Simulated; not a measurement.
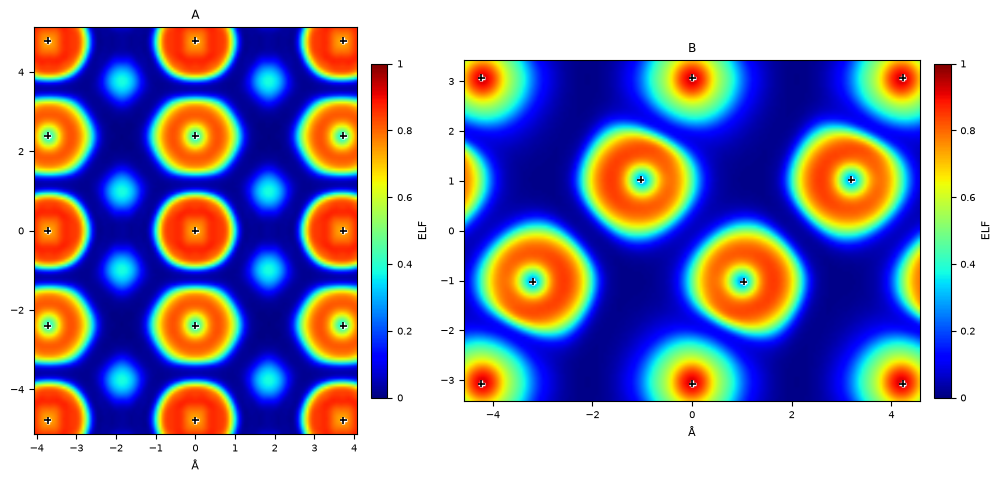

The ELF of 2 systems, each on a plane through atoms (crosses mark nuclei in the plane).

Computed with an electronic-structure code, Kohn-Sham DFT of a periodic cell, r2SCAN, built-in PAW.

System 1: CdO$_{2}$, the (110) plane of the conventional cell. Space group P-3m1; a cell that goes back to a database of computed crystals (as listed there, or changed since), not necessarily the ambient phase; not relaxed (largest force 0.5 eV/Å); computed pressure about −13 GPa in this cell.

```
Cd O
1.0
     3.54441    0.00000    0.00000
    -1.77220    3.06955    0.00000
     0.00000    0.00000    4.22943
Cd O
1 2
Direct
  0.00000 0.00000 0.00000
  0.33333 0.66667 0.24422
  0.66667 0.33333 0.75578
```

System 2: CaF$_{2}$, the (101) plane of the conventional cell. Space group P4/mmm; a cell that goes back to a database of computed crystals (as listed there, or changed since), not necessarily the ambient phase.

```
CELL_PARAMETERS angstrom
3.72441 0.00000 0.00000
0.00000 3.72441 0.00000
0.00000 0.00000 3.00261
ATOMIC_POSITIONS crystal
Ca 0.00000 0.00000 0.50000
F 0.50000 0.00000 0.00000
F 0.00000 0.50000 0.00000
```

Q: Which map belongs to which system?

A: Panel A is system 2, CaF$_{2}$: the plane holds Ca and F. Ca–F (2.39 Å): the ELF is about 0.05 at the midpoint: a closed-shell, largely ionic contact. Panel B is system 1, CdO$_{2}$: the plane holds Cd and O. Cd–O (2.29 Å): the ELF peaks at about 0.80 in the valence shell of O, 0.6 Å from its nucleus, and drops to about 0.10 between the two atoms: no shared electron pair shows on this line.

Timing: of two timed runs behind this (r2SCAN single point; inputs of 3 atoms), the shorter took 4.2 s of wall time and the longer 7.7 s, on one thread of Intel Xeon at 2.3 GHz. Launch command: `dft run input.yaml --threads 1 --pin off --max-ram 3584MiB --backend cpu --events-out ev --progress --plain --runs-dir out`. The hosts were shared, and the program was a development build.
